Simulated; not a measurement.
# Calculations on TaRu

### Vibrations

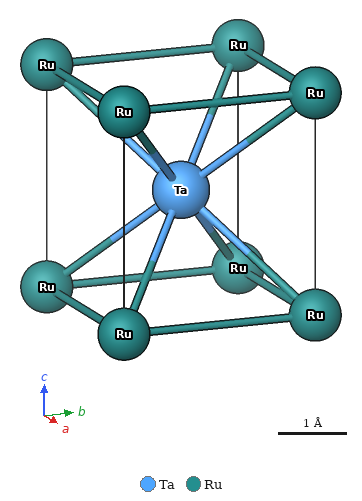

Lattice vibrations of solid TaRu, at the zone centre. The picture is a ball-and-stick view of the cell of the calculation, seen slightly off an axis.

Method: DFT r2SCAN, scalar-relativistic, plane waves, PAW.

Input
```yaml
crystal:
  lattice:
    - [3.0472163357, 0.0, 0.0]
    - [0.0, 3.0472163357, 0.0]
    - [0.0, 0.0, 3.3892139134]
  atoms:
    - { symbol: Ta, position: [0.5, 0.5, 0.5] }
    - { symbol: Ru, position: [0.0, 0.0, 0.0] }
basis:
  ecutwfc: 500
kpoints:
  mp_grid: { grid: [14, 14, 12] }
hamiltonian:
  xc: r2scan
scf:
  occupations: { method: fermi_dirac, width: 0.15 }
output:
  eigenvalues: true
phonons:
  method: dfpt
  eigenvectors: true
```

Command:
```bash
dft run input.yaml --threads 1 --pin off --max-ram 3072MiB --backend cpu --events-out ev --progress --plain --runs-dir out
```

The frequencies depend somewhat on the k-mesh and the smearing.

Question: Give the spectrum at this point.

Answer: The calculation's cell holds 2 atoms, so there are 3 optical modes, in 2 levels. The optical modes span A₂u + E_u. No level is unstable.

| level | symmetry | frequency (cm⁻¹) | activity |
| --- | --- | --- | --- |
| 1 | A₂u | 150 | infrared-active |
| 2 | E_u | 152 | infrared-active |

In this calculation the crystal has no gap, so free carriers would screen its infrared response.

The displacement patterns (one member of each degenerate set):

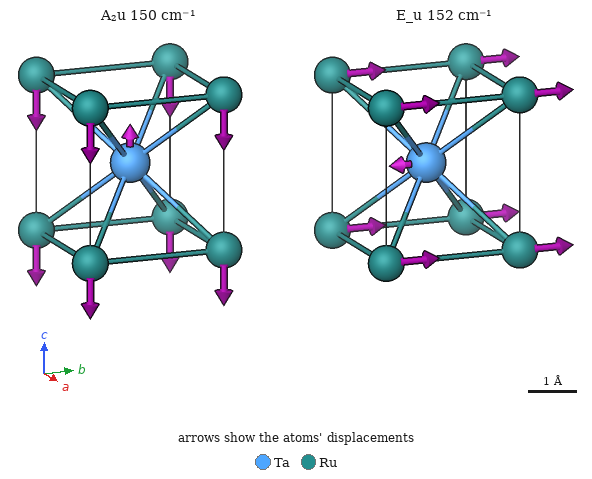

### Softest mode

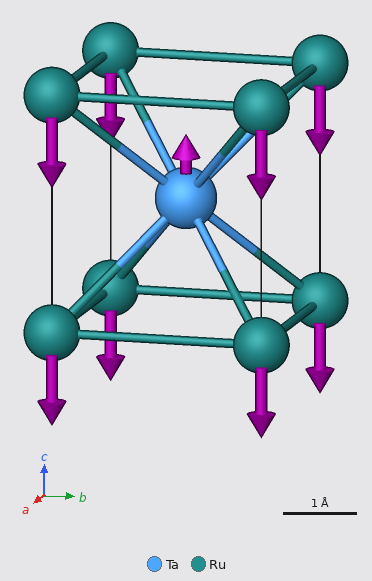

The lowest optical mode of crystalline TaRu, space group P4/mmm (No. 123), at the zone centre. Displacements are drawn as purple arrows; their common scale and sign are arbitrary. A ball-and-stick model of the cell of the calculation, seen slightly off an axis.

All numbers below come from DFT LDA, scalar-relativistic, plane waves, PAW. Set-up: plane-wave cutoff 420 eV; k-point mesh 14 × 14 × 12; occupations fermi dirac; smearing width 0.15 eV; no spin polarisation.

The frequencies depend somewhat on the k-mesh and the smearing.

**Is this crystal at a minimum with respect to the drawn distortion?**

Yes: this softest mode has a real frequency, and so have all others here. That speaks for this wave vector alone: the rest of the zone isn't judged here. This is the A₂u mode at 18.7 meV, the lowest optical level, infrared-active by symmetry. The Ru sublattice moves against the Ta sublattice, along c; the kinetic energy is shared as Ru 64 %, Ta 36 %. In this calculation the crystal has no gap, so free carriers would screen its infrared response.

### Softest mode

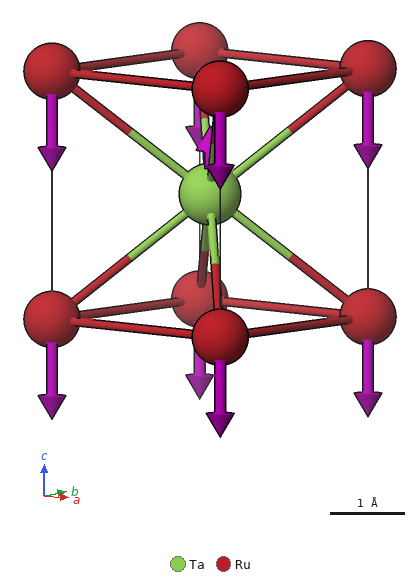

The lowest optical mode of crystalline TaRu, space group P4/mmm (No. 123), at the zone centre. The purple arrows give the relative displacements of the atoms. A ball-and-stick model of the cell of the calculation, seen from a free direction.

These are results of DFT PBE, scalar-relativistic, plane waves, PAW, not measurements.

The input:
```yaml
crystal:
  lattice:
    - [3.0609097783, 0.0, 0.0]
    - [0.0, 3.0609097783, 0.0]
    - [0.0, 0.0, 3.4173092357]
  atoms:
    - { symbol: Ta, position: [0.5, 0.5, 0.5] }
    - { symbol: Ru, position: [0.0, 0.0, 0.0] }
basis:
  ecutwfc: 420
kpoints:
  mp_grid: { grid: [14, 14, 12] }
hamiltonian:
  xc: pbe
scf:
  occupations: { method: fermi_dirac, width: 0.15 }
output:
  eigenvalues: true
phonons:
  method: dfpt
  eigenvectors: true
```

Command:
```bash
dft run input.yaml --threads 1 --pin off --max-ram 3072MiB --backend cpu --events-out ev --progress --plain --runs-dir out
```

The frequencies depend somewhat on the k-mesh and the smearing.

**Is the structure stable against all modes at this point?**

Yes: this softest mode has a real frequency, and so have all others here. That speaks for this wave vector alone: the rest of the zone isn't judged here. This is the A₂u mode at 143 cm⁻¹, the lowest optical level, infrared-active by symmetry. The Ru sublattice moves against the Ta sublattice, along c; the kinetic energy is shared as Ru 64 %, Ta 36 %. In this calculation the crystal has no gap, so free carriers would screen its infrared response.

Wall-clock times: LDA phonon run, 56 s on one thread of Intel Xeon 6975P-C (Granite Rapids); PBE phonon run, 89 s on one thread of Arm Neoverse V2; r2SCAN phonon run, 6.1 min on one thread of Intel Xeon 6975P-C (Granite Rapids). This isn't a like-for-like benchmark. The hosts were shared, and the program was a development build.
